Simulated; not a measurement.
Run report: HIO3, molecular dynamics (part 5 of 5)

HIO3 (P2₁2₁2₁, 40 atoms in the cell); DFT PBE-D3(BJ), scalar-relativistic, plane waves, PAW, no spin polarisation; cutoff 420 eV, 1×1×1 k-mesh, Fermi–Dirac smearing of 0.05 eV. The structure derives from a Materials Project entry. It belongs to a series of runs on one base structure; here: dynamics from the start.

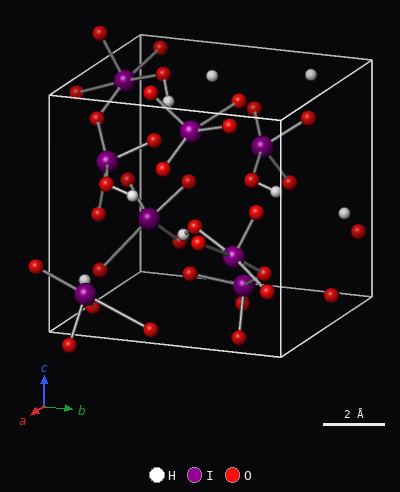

Figure 1. The geometry at step 380 of the log (ball-and-stick view of the cell of the calculation, seen slightly off an axis; bonded neighbours outside the cell are drawn too).

Trajectory as extended XYZ, continued:
```
40
Lattice="-5.8308 -6.0082 0.0000 5.8308 -6.0082 0.0000 0.0000 0.0000 8.1642" Properties=species:S:1:pos:R:3:forces:R:3 step=380 time_fs=190.0 energy=-73804.99906 temperature=1241.1
H     2.1421   -2.0518    4.9733   -0.5191   0.8822   0.5438
H    -1.5612   -7.3734    3.2491    0.3264   2.0230  -2.0067
H     4.1673   -4.7296    7.5103   -1.0662  -1.9836  -0.3377
H     0.5482   -4.8387   -0.2893    1.1977  -0.7537   1.6542
I     2.0678   -5.5409    5.4471    0.5855   0.1743  -0.1781
I    -0.7877   -9.8556    3.0142   -3.1219  -1.6510   1.5960
I    -1.7821   -8.5288    7.1084   -4.3748   4.2837  -0.8020
I    -4.7223   -6.4750    1.2944   -1.9189  -3.8266   1.4806
O     5.3648   -5.9582    2.2855    1.3335   0.3538  -1.4643
O     2.6801   -3.4005    6.1675    0.4639  -0.3685  -0.1528
O     0.1717   -2.9676    1.7535   -0.7655  -0.3577   0.1566
O    -2.0023   -5.9231    6.1825    4.3310  -1.7350   0.7508
O     1.4122   -5.4004    0.0801   -1.0970   1.7250  -0.3406
O    -1.0152  -10.0450    7.5895    3.0115  -2.5679   2.0738
O    -1.4838   -8.1819    3.7019   -0.4340  -1.5970   2.6951
O     1.5263   -1.2837    5.2433    0.7627   0.0101  -0.5646
O     0.3123   -0.9739    7.9112    0.0077   0.5982   0.3564
O    -3.0439   -8.0892    0.2962    2.2824  -0.5988  -1.0881
O    -0.2083  -10.4203    4.6176    0.1100   0.9285  -0.0166
O     3.1617   -5.2850    4.0339   -1.2348  -0.4801  -0.2963
H     1.6570   -7.6874    4.4688    2.6778  -2.9218  -1.2960
H     4.3613   -7.1338    3.3071    0.0746   0.0844  -0.5122
H    -1.1660   -5.1563    7.2505   -0.6880   2.4686   1.2081
H     2.0086  -10.2920    1.1490   -0.1537  -1.3195  -1.8114
I    -3.5224   -5.5143    5.5013   -6.2244   1.7635  -3.9415
I    -1.2071   -3.6058    2.8282    4.0591   0.2914  -0.2601
I    -1.6191   -2.4959    7.3576   -1.4786  -1.2463   0.7792
I     0.8253   -6.9097    1.1265   -1.6859   1.0689   1.0090
O    -0.9331   -6.4517    1.6078    1.9713  -0.0035   0.0309
O     2.8659   -9.3155    6.3884    0.2840   0.8099  -0.0451
O     0.5931   -9.2085    2.1242    2.7640   1.4943  -1.4313
O     3.4052   -6.3082    6.4848   -0.0747  -0.3118   0.2352
O    -3.8642   -5.0787    0.4384    0.6202   3.7115   1.1694
O    -1.0027   -4.3339    7.9718    0.7813  -1.6498  -1.9479
O     4.5491   -7.9779    3.7711   -1.0708   0.3545   1.4892
O     1.0174   -7.1266    4.7921   -1.9179   2.9293   1.3206
O     0.3563   -7.5920    7.7089   -0.2938  -1.5195  -0.8641
O     3.3744   -8.3649    0.8839    0.0244   0.4021  -1.5537
O    -0.0019   -4.1519    4.1151   -1.3712  -0.5681  -0.1956
O    -3.6209   -4.9946    3.5810    1.8220  -0.8971   2.5576
```

Summary:

| quantity | value |
| --- | --- |
| outcome | finished |
| mean temperature over the second half | 1225 K |
| trajectory | 380 steps, 190 fs |
| ensemble | nvt_langevin |
| temperature in the input | 1500.0 K |
| time step | 0.5 fs |
| space group of the start (tolerance 0.01 Å) | P2₁2₁2₁ (19) |
| electrons treated | 288 |
| potential energy (free energy of the electrons) (last step) | −73804.9991 eV |
| Fermi energy (last step) | 5.386 eV |
| largest force (length of the vector) (last step) | 7.576 eV/Å |
| wall time | 25 min (CPU time 49 min) |
| peak memory | 0.69 GiB |

Remarks:

The input asks for low accuracy. The k-point mesh may be coarse for a cell of this size, so the results may not be converged. So short a trajectory is not equilibrated. The logged temperature at the start can lie below the typed one, since it is counted over all degrees of freedom.

Hardware used: 2 threads of Arm Neoverse V1. The host was shared with other jobs. The program was a development build.
